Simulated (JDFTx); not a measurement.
**Geometry relaxation of HfO$_{2}$ (part 2 of 2)**

HfO$_{2}$ (Fm-3m, 3 atoms in the cell); Kohn-Sham DFT of a periodic cell, PBEsol, PseudoDojo-SR-PBEsol-0.4.1-standard, no spin polarisation (JDFTx 1.7.0 (patched build)); cutoff 1142.88 eV, 9×9×9 k-mesh, fermi-dirac of 0.05 eV. The structure derives from an entry of the Crystallography Open Database.

Geometry of the input (Å; fractional positions):
```
0.0000  2.5575  2.5575
2.5575  0.0000  2.5575
2.5575  2.5575  0.0000
Hf 0.0000  0.0000  0.0000
O  0.7500  0.7500  0.7500
O  0.2500  0.2500  0.2500
```

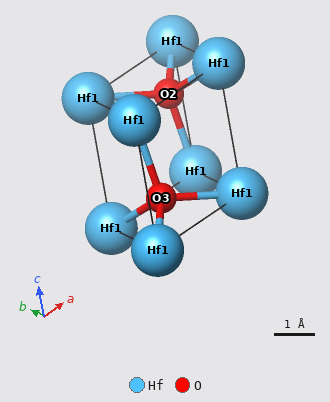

Fig. 1: The geometry at step 3 of the log (ball-and-stick view of the cell of the calculation, seen slightly off an axis; atoms are numbered from 1 in the order of the input).

**What the program printed, continued**
```
-------- Electronic minimization -----------
Will mix electronic density at each iteration.
	FillingsUpdate:  mu: +0.486712184  nElectrons: 24.000000
	FillingsUpdate:  mu: +0.512366305  nElectrons: 24.000000
SCF: Cycle:  0   F: -82.332206193110494   dF: -8.225e-04   |Residual|: 2.113e-02   |deigs|: 4.549e-04
	FillingsUpdate:  mu: +0.517317997  nElectrons: 24.000000
SCF: Cycle:  1   F: -82.332664323473537   dF: -4.581e-04   |Residual|: 3.398e-03   |deigs|: 3.033e-03
	FillingsUpdate:  mu: +0.516790645  nElectrons: 24.000000
SCF: Cycle:  2   F: -82.332670030971869   dF: -5.707e-06   |Residual|: 1.352e-03   |deigs|: 2.770e-04
	FillingsUpdate:  mu: +0.516669103  nElectrons: 24.000000
SCF: Cycle:  3   F: -82.332670354129888   dF: -3.232e-07   |Residual|: 2.544e-04   |deigs|: 1.303e-04
	FillingsUpdate:  mu: +0.516711894  nElectrons: 24.000000
SCF: Cycle:  4   F: -82.332670417002831   dF: -6.287e-08   |Residual|: 6.854e-05   |deigs|: 2.250e-05
	FillingsUpdate:  mu: +0.516723089  nElectrons: 24.000000
SCF: Cycle:  5   F: -82.332670421377969   dF: -4.375e-09   |Residual|: 4.876e-05   |deigs|: 1.086e-05
	FillingsUpdate:  mu: +0.516713667  nElectrons: 24.000000
SCF: Cycle:  6   F: -82.332670424976214   dF: -3.598e-09   |Residual|: 9.108e-06   |deigs|: 5.712e-06
	FillingsUpdate:  mu: +0.516712562  nElectrons: 24.000000
SCF: Cycle:  7   F: -82.332670425389949   dF: -4.137e-10   |Residual|: 3.276e-06   |deigs|: 1.189e-06
	FillingsUpdate:  mu: +0.516712915  nElectrons: 24.000000
SCF: Cycle:  8   F: -82.332670425526985   dF: -1.370e-10   |Residual|: 2.556e-06   |deigs|: 7.646e-07
SCF: Converged (|Delta E|<1.000000e-09 for 2 iters).

Setting wave functions to eigenvectors of Hamiltonian
# Lattice vectors:
R =
[            0      4.74139      4.74139  ]
[      4.74139            0      4.74139  ]
[      4.74139      4.74139            0  ]
unit cell volume = 213.18

# Strain tensor in Cartesian coordinates:
[   -0.0189508            0            0  ]
[            0   -0.0189508            0  ]
[            0            0   -0.0189508  ]

# Stress tensor in Cartesian coordinates [Eh/a0^3]:
[ -1.96824e-05            0            0  ]
[            0 -1.96824e-05            0  ]
[            0            0 -1.96824e-05  ]

# Ionic positions in lattice coordinates:
ion Hf   0.000000000000000   0.000000000000000  -0.000000000000000 1
ion O   0.750000000000000   0.750000000000000   0.750000000000000 1
ion O   0.250000000000000   0.250000000000000   0.250000000000000 1

# Forces in Cartesian coordinates:
force Hf  -0.000000000000000  -0.000000000000000  -0.000000000000000 1
force O   0.000000000000000  -0.000000000000000   0.000000000000000 1
force O  -0.000000000000000   0.000000000000000  -0.000000000000000 1

# Energy components:
   Eewald =      -68.5320985138508263
       EH =       13.4962185591884758
     Eloc =      -46.1272211940453047
      Enl =       -2.6284458121768632
      Exc =      -22.5245908583407619
 Exc_core =        7.2475387014451540
       KE =       36.7359286922531396
-------------------------------------
     Etot =      -82.3326704255269846
       TS =        0.0000000000000020
-------------------------------------
        F =      -82.3326704255269846

LatticeMinimize: Iter:   2  F: -82.332670425526985  |grad|_K:  1.194e-03  alpha:  1.000e+00  linmin:  1.000e+00

#--- Lowdin population analysis ---
# oxidation-state Hf +1.390
# oxidation-state O -0.650 -0.650

-------- Electronic minimization -----------
Will mix electronic density at each iteration.
	FillingsUpdate:  mu: +0.516712915  nElectrons: 24.000000
	FillingsUpdate:  mu: +0.515564209  nElectrons: 24.000000
SCF: Cycle:  0   F: -82.332674195870354   dF: -1.739e-06   |Residual|: 7.786e-04   |deigs|: 1.266e-06
	FillingsUpdate:  mu: +0.515379255  nElectrons: 24.000000
SCF: Cycle:  1   F: -82.332674947765881   dF: -7.519e-07   |Residual|: 1.283e-04   |deigs|: 1.152e-04
	FillingsUpdate:  mu: +0.515383928  nElectrons: 24.000000
SCF: Cycle:  2   F: -82.332674959957131   dF: -1.219e-08   |Residual|: 6.557e-05   |deigs|: 5.336e-06
	FillingsUpdate:  mu: +0.515387435  nElectrons: 24.000000
SCF: Cycle:  3   F: -82.332674962513181   dF: -2.556e-09   |Residual|: 7.173e-06   |deigs|: 3.779e-06
	FillingsUpdate:  mu: +0.515386826  nElectrons: 24.000000
SCF: Cycle:  4   F: -82.332674963063880   dF: -5.507e-10   |Residual|: 5.215e-06   |deigs|: 7.742e-07
	FillingsUpdate:  mu: +0.515385992  nElectrons: 24.000000
SCF: Cycle:  5   F: -82.332674963237849   dF: -1.740e-10   |Residual|: 2.065e-06   |deigs|: 5.779e-07
SCF: Converged (|Delta E|<1.000000e-09 for 2 iters).

Setting wave functions to eigenvectors of Hamiltonian
# Lattice vectors:
R =
[            0      4.74475      4.74475  ]
[      4.74475            0      4.74475  ]
[      4.74475      4.74475            0  ]
unit cell volume = 213.634

# Strain tensor in Cartesian coordinates:
[   -0.0182538            0            0  ]
[            0   -0.0182538            0  ]
[            0            0   -0.0182538  ]

# Stress tensor in Cartesian coordinates [Eh/a0^3]:
[ -2.53785e-07            0            0  ]
[            0 -2.53785e-07            0  ]
[            0            0 -2.53785e-07  ]

# Ionic positions in lattice coordinates:
ion Hf   0.000000000000000  -0.000000000000000   0.000000000000000 1
ion O   0.750000000000000   0.750000000000000   0.750000000000000 1
ion O   0.250000000000000   0.250000000000000   0.250000000000000 1

# Forces in Cartesian coordinates:
force Hf  -0.000000000000000   0.000000000000000  -0.000000000000000 1
force O  -0.000000000000000  -0.000000000000000   0.000000000000000 1
force O   0.000000000000000   0.000000000000000  -0.000000000000000 1

# Energy components:
   Eewald =      -68.4834458683072143
       EH =       13.5130308288327488
     Eloc =      -46.1870557482183628
      Enl =       -2.6268133849430049
      Exc =      -22.5217344175977630
 Exc_core =        7.2475386489049898
       KE =       36.7258049780907641
-------------------------------------
     Etot =      -82.3326749632378494
       TS =        0.0000000000000020
-------------------------------------
        F =      -82.3326749632378494

LatticeMinimize: Iter:   3  F: -82.332674963237849  |grad|_K:  1.542e-05  alpha:  1.000e+00  linmin: -1.000e+00

#--- Lowdin population analysis ---
# oxidation-state Hf +1.391
# oxidation-state O -0.651 -0.651

-------- Electronic minimization -----------
Will mix electronic density at each iteration.
	FillingsUpdate:  mu: +0.515385992  nElectrons: 24.000000
	FillingsUpdate:  mu: +0.515372960  nElectrons: 24.000000
SCF: Cycle:  0   F: -82.332674963647634   dF: -5.986e-11   |Residual|: 4.161e-06   |deigs|: 1.947e-07
	FillingsUpdate:  mu: +0.515371832  nElectrons: 24.000000
SCF: Cycle:  1   F: -82.332674964052430   dF: -4.048e-10   |Residual|: 9.383e-06   |deigs|: 7.593e-07
SCF: Converged (|Delta E|<1.000000e-09 for 2 iters).

Setting wave functions to eigenvectors of Hamiltonian
# Lattice vectors:
R =
[            0       4.7448       4.7448  ]
[       4.7448            0       4.7448  ]
[       4.7448       4.7448            0  ]
unit cell volume = 213.64

# Strain tensor in Cartesian coordinates:
[   -0.0182453            0            0  ]
[            0   -0.0182453            0  ]
[            0            0   -0.0182453  ]

# Stress tensor in Cartesian coordinates [Eh/a0^3]:
[ -1.35201e-07            0            0  ]
[            0 -1.35201e-07            0  ]
[            0            0 -1.35201e-07  ]

# Ionic positions in lattice coordinates:
ion Hf  -0.000000000000000  -0.000000000000000   0.000000000000000 1
ion O   0.750000000000000   0.750000000000000   0.750000000000000 1
ion O   0.250000000000000   0.250000000000000   0.250000000000000 1

# Forces in Cartesian coordinates:
force Hf   0.000000000000000   0.000000000000000   0.000000000000000 1
force O   0.000000000000000  -0.000000000000000  -0.000000000000000 1
force O  -0.000000000000000   0.000000000000000  -0.000000000000000 1

# Energy components:
   Eewald =      -68.4828540721352965
       EH =       13.5132060969292684
     Eloc =      -46.1877379865390765
      Enl =       -2.6267669192187895
      Exc =      -22.5216914154463552
 Exc_core =        7.2475386480405248
       KE =       36.7256306843172950
-------------------------------------
     Etot =      -82.3326749640524298
       TS =        0.0000000000000020
-------------------------------------
        F =      -82.3326749640524298

LatticeMinimize: Iter:   4  F: -82.332674964052430  |grad|_K:  8.216e-06  alpha:  1.000e+00  linmin: -1.000e+00

#--- Lowdin population analysis ---
# oxidation-state Hf +1.391
# oxidation-state O -0.651 -0.651

-------- Electronic minimization -----------
Will mix electronic density at each iteration.
	FillingsUpdate:  mu: +0.515371832  nElectrons: 24.000000
	FillingsUpdate:  mu: +0.515352765  nElectrons: 24.000000
SCF: Cycle:  0   F: -82.332674963269312   dF: -1.160e-11   |Residual|: 7.437e-06   |deigs|: 1.514e-07
	FillingsUpdate:  mu: +0.515354748  nElectrons: 24.000000
SCF: Cycle:  1   F: -82.332674963650476   dF: -3.812e-10   |Residual|: 4.489e-06   |deigs|: 1.238e-06
SCF: Converged (|Delta E|<1.000000e-09 for 2 iters).

Setting wave functions to eigenvectors of Hamiltonian
LatticeMinimize: 	Wolfe criterion not satisfied: alpha: 1  (E-E0)/|gdotd0|: 0.54186  gdotd/gdotd0: -1.19336 (taking cubic step)

-------- Electronic minimization -----------
Will mix electronic density at each iteration.
	FillingsUpdate:  mu: +0.515354748  nElectrons: 24.000000
	FillingsUpdate:  mu: +0.515363225  nElectrons: 24.000000
SCF: Cycle:  0   F: -82.332674963916759   dF: -2.473e-12   |Residual|: 5.951e-06   |deigs|: 1.128e-07
	FillingsUpdate:  mu: +0.515364833  nElectrons: 24.000000
SCF: Cycle:  1   F: -82.332674964102424   dF: -1.857e-10   |Residual|: 6.698e-06   |deigs|: 1.011e-06
SCF: Converged (|Delta E|<1.000000e-09 for 2 iters).

Setting wave functions to eigenvectors of Hamiltonian
# Lattice vectors:
R =
[            0      4.74481      4.74481  ]
[      4.74481            0      4.74481  ]
[      4.74481      4.74481            0  ]
unit cell volume = 213.641

# Strain tensor in Cartesian coordinates:
[   -0.0182433            0            0  ]
[            0   -0.0182433            0  ]
[            0            0   -0.0182433  ]

# Stress tensor in Cartesian coordinates [Eh/a0^3]:
[  8.71192e-08            0            0  ]
[            0  8.71192e-08            0  ]
[            0            0  8.71192e-08  ]

# Ionic positions in lattice coordinates:
ion Hf   0.000000000000000  -0.000000000000000   0.000000000000000 1
ion O   0.750000000000000   0.750000000000000   0.750000000000000 1
ion O   0.250000000000000   0.250000000000000   0.250000000000000 1

# Forces in Cartesian coordinates:
force Hf  -0.000000000000000  -0.000000000000000   0.000000000000000 1
force O   0.000000000000000  -0.000000000000000   0.000000000000000 1
force O  -0.000000000000000  -0.000000000000000   0.000000000000000 1

# Energy components:
   Eewald =      -68.4827155962573926
       EH =       13.5132885108233900
     Eloc =      -46.1879558628884794
      Enl =       -2.6267946222325222
      Exc =      -22.5216928094774076
 Exc_core =        7.2475386478376862
       KE =       36.7256567680923069
-------------------------------------
     Etot =      -82.3326749641024236
       TS =        0.0000000000000020
-------------------------------------
        F =      -82.3326749641024236

LatticeMinimize: Iter:   5  F: -82.332674964102424  |grad|_K:  5.294e-06  alpha:  2.362e-01  linmin:  1.000e+00
LatticeMinimize: Converged (|Delta F|<1.000000e-06 for 2 iters).

#--- Lowdin population analysis ---
# oxidation-state Hf +1.391
# oxidation-state O -0.651 -0.651

Dumping 'run.eigStats' ...
	eMin: -1.771801 at state 0 ( [ +0.000000 +0.000000 +0.000000 ] spin 0 )
	HOMO: +0.464741 at state 24 ( [ +0.000000 +0.444444 -0.444444 ] spin 0 )
	mu  : +0.515365
	LUMO: +0.608128 at state 23 ( [ +0.000000 +0.444444 +0.444444 ] spin 0 )
	eMax: +0.969163 at state 24 ( [ +0.000000 +0.444444 -0.444444 ] spin 0 )
	HOMO-LUMO gap: +0.143387
	Optical gap  : +0.147855 at state 24 ( [ +0.000000 +0.444444 -0.444444 ] spin 0 )
Done!
```

**Trajectory as extended XYZ (Å, eV, eV/Å), 6 frames, from step=0 to step=5**
```
3
Lattice="0.0000 2.5575 2.5575 2.5575 0.0000 2.5575 2.5575 2.5575 0.0000" Properties=species:S:1:pos:R:3:forces:R:3 step=0 energy=-2240.30841
Hf    0.0000    0.0000    0.0000    0.0000   0.0000   0.0000
O     3.8362    3.8362    3.8362    0.0000   0.0000   0.0000
O     1.2787    1.2787    1.2787    0.0000   0.0000   0.0000
3
Lattice="0.0000 2.5505 2.5505 2.5505 0.0000 2.5505 2.5505 2.5505 0.0000" Properties=species:S:1:pos:R:3:forces:R:3 step=1 energy=-2240.32948
Hf    0.0000    0.0000    0.0000    0.0000   0.0000   0.0000
O     3.8258    3.8258    3.8258    0.0000   0.0000   0.0000
O     1.2753    1.2753    1.2753    0.0000   0.0000   0.0000
3
Lattice="0.0000 2.5090 2.5090 2.5090 0.0000 2.5090 2.5090 2.5090 0.0000" Properties=species:S:1:pos:R:3:forces:R:3 step=2 energy=-2240.38610
Hf    0.0000    0.0000    0.0000    0.0000   0.0000   0.0000
O     3.7636    3.7636    3.7636    0.0000   0.0000   0.0000
O     1.2545    1.2545    1.2545    0.0000   0.0000   0.0000
3
Lattice="0.0000 2.5108 2.5108 2.5108 0.0000 2.5108 2.5108 2.5108 0.0000" Properties=species:S:1:pos:R:3:forces:R:3 step=3 energy=-2240.38622
Hf    0.0000    0.0000    0.0000    0.0000   0.0000   0.0000
O     3.7662    3.7662    3.7662    0.0000   0.0000   0.0000
O     1.2554    1.2554    1.2554    0.0000   0.0000   0.0000
3
Lattice="0.0000 2.5108 2.5108 2.5108 0.0000 2.5108 2.5108 2.5108 0.0000" Properties=species:S:1:pos:R:3:forces:R:3 step=4 energy=-2240.38622
Hf    0.0000    0.0000    0.0000    0.0000   0.0000   0.0000
O     3.7663    3.7663    3.7663    0.0000   0.0000   0.0000
O     1.2554    1.2554    1.2554    0.0000   0.0000   0.0000
3
Lattice="0.0000 2.5108 2.5108 2.5108 0.0000 2.5108 2.5108 2.5108 0.0000" Properties=species:S:1:pos:R:3:forces:R:3 step=5 energy=-2240.38622
Hf    0.0000    0.0000    0.0000    0.0000   0.0000   0.0000
O     3.7663    3.7663    3.7663    0.0000   0.0000   0.0000
O     1.2554    1.2554    1.2554    0.0000   0.0000   0.0000
```

**Summary**

- outcome: converged
- space group (tolerance 0.01 Å): Fm-3m (225)
- electrons treated: 24
- free energy: −2240.3862 eV
- gap on the k-point mesh: 3.90 eV
- pressure: 0.00 GPa
- final volume: 31.66 Å³
- largest force (length of the vector) at the end: under 0.001 eV/Å
- final cell: a = 3.551 Å, b = 3.551 Å, c = 3.551 Å, α = 60.00°, β = 60.00°, γ = 60.00°
- hardware: 1 thread of Intel Xeon (Sapphire Rapids), 16 GiB of memory available, shared host

**Remarks**

Spin–orbit coupling is left out, which matters for Hf.
